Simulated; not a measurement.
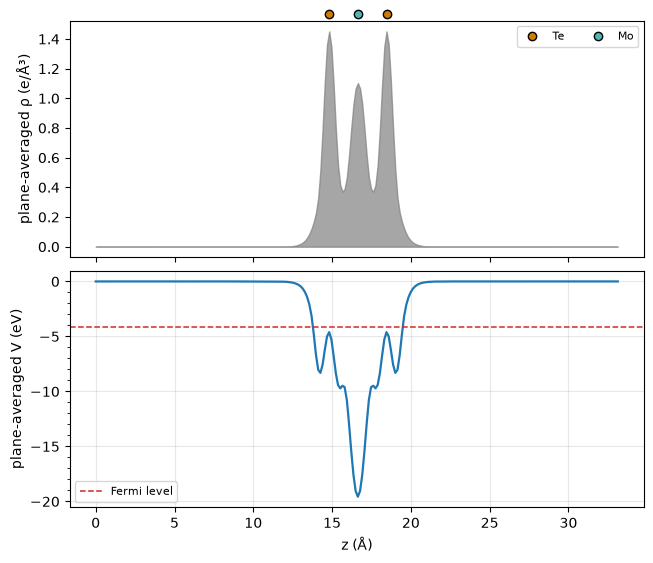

Te$_{2}$Mo (slab). Plane average of the electrostatic potential (local pseudopotential plus Hartree) felt by an electron and of the valence pseudo-density across the slab. Circles mark the heights of the atoms.

Changed on purpose from its base cell (strain along y -0.020, atoms relaxed); computed without spin polarisation.

The calculation used DFT PBE+D3(BJ), scalar-relativistic, plane waves, PAW.

```
CELL_PARAMETERS angstrom
3.50389 0.00000 0.00000
-1.75195 2.97377 0.00000
0.00000 0.00000 33.27021
ATOMIC_POSITIONS crystal
Te 0.33279 0.66558 0.44497
Mo 0.66775 0.33550 0.50000
Te 0.33279 0.66558 0.55503
```

**How far above the Fermi level of the calculation is the vacuum level?**

4.2 eV. The slab has a gap, so where the Fermi level lies in it, or at its edge, is a convention, and this isn't a work function in the metallic sense.

**What are the slab's thickness and the vacuum gap?**

The outermost nuclei are 3.7 Å apart, in 3 atomic planes; the rest of the cell's height, 29.6 Å, is vacuum.

Run time: the PBE+D3(BJ) relaxation behind this (3 atoms in its input) needed 73 s on 2 threads of Arm Neoverse V2, with a peak memory of 0.72 GiB. The host was shared, so the time is rough. The program was a development build.
